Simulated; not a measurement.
```
CELL_PARAMETERS angstrom
3.16000 0.00000 0.00000
-1.58000 2.73664 0.00000
0.00000 0.00000 18.45000
ATOMIC_POSITIONS crystal
Mo 0.66667 0.33333 0.33333
Mo 0.33333 0.66667 0.66667
Mo 0.00000 0.00000 0.00000
S 0.66667 0.33333 0.58333
S 0.33333 0.66667 0.91667
S 0.00000 0.00000 0.25000
S 0.66667 0.33333 0.75033
S 0.00000 0.00000 0.41700
S 0.33333 0.66667 0.08367
```

Space group R3m; the calculation finds a residual pressure of about −2 GPa at this fixed cell.

Level of theory: DFT LDA, scalar-relativistic, plane waves, PAW.

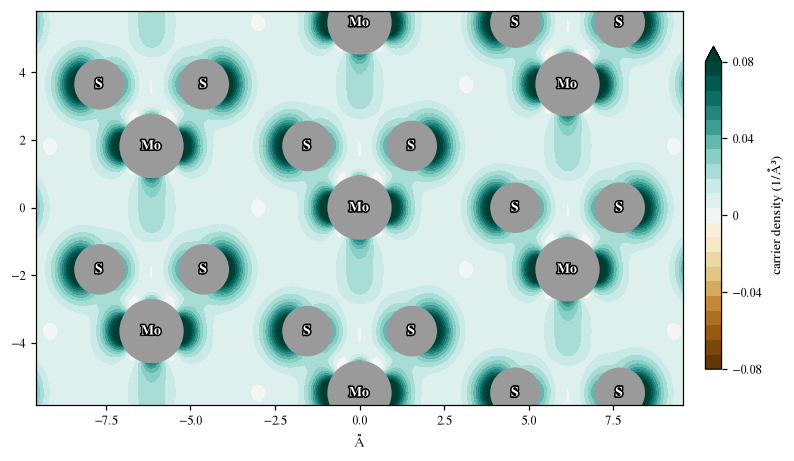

MoS2. Where the hole sits when 0.25 electron is taken from the 3-atom cell of the calculation (uniform compensating background, atoms fixed); the change of density for each carrier, counted positive where the carrier is: a map on the (110) plane of the conventional cell, with grey discs over the atomic cores. Cores are masked to 1.0 Å (Mo) and 0.7 Å (S).

The plotted fields are those of the smooth pseudo-waves, so they aren't physical inside the PAW spheres.

**Where does the doped charge go?**

Summed over atomic cells sized by the Bader volumes, the hole divides as S about 75 % and Mo about 25 %; these cells fill 25 % (Mo) and 75 % (S) of the volume.
- Over the whole cell, outside the cores, it is densest at the edge of the masked core of Mo.
- The counter-flow of charge adds up to under 0.1 e for each carrier.
- These are shares of the net change, screening included; the states that take the carrier can be more concentrated.
- This is very heavy doping, far beyond the dilute limit.

Run times: 60 s (hole) and 64 s (base cell), on 2 threads of Arm Neoverse N1 (shared host).
